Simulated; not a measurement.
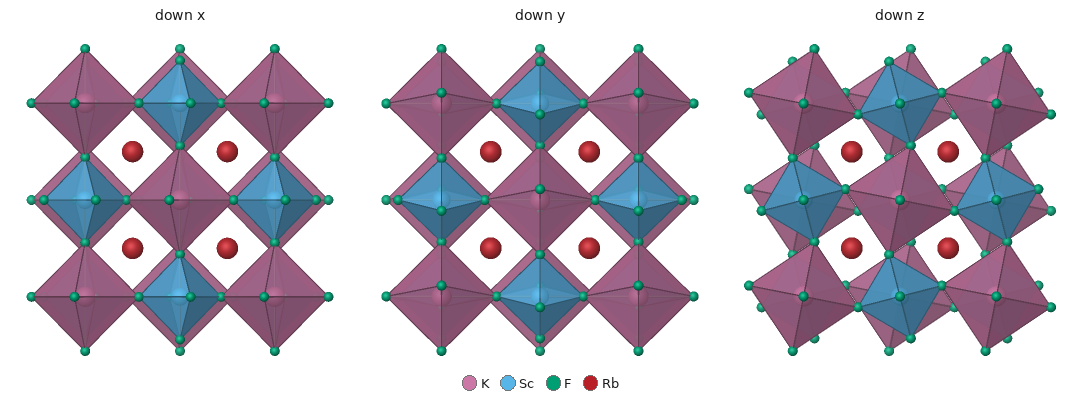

Blocks of 3 × 3 × 3 octahedra, seen down the three pseudocubic axes x, y and z (centre-to-centre directions).

The compound is KRb₂ScF₆, taken as the end point of a relaxation with DFT, PBE, plane waves, PAW.

Q: Which atoms centre the octahedra, which link them, and which fill the cavities?

A: K and Sc at the centres, F at the shared corners, Rb in the cavities: a perovskite-type framework of corner-sharing octahedra.

Q: Give the tilt system in Glazer's notation, with the angles.

A: About x: no tilt; about y: no tilt; about z: out of phase, 12.9°. Glazer symbol a0a0c- (angles are the components of the best-fitting rigid rotation, averaged over the octahedra).

Q: What are the K–F–Sc angles?

A: K–F–Sc angles along x: 154.3°; along y: 154.3°; along z: 180.0°.

Q: How are K and Sc ordered over the octahedra?

A: K and Sc are ordered in the rock-salt pattern: every octahedron is linked to six of the other kind.

Run time: the PBE relaxation behind this (10 atoms in its input) needed 52 s of wall time on 2 threads of AMD EPYC 7R13 (Zen 3), with a peak memory of 0.79 GiB. The host was shared, so the time is rough. The program was a development build.
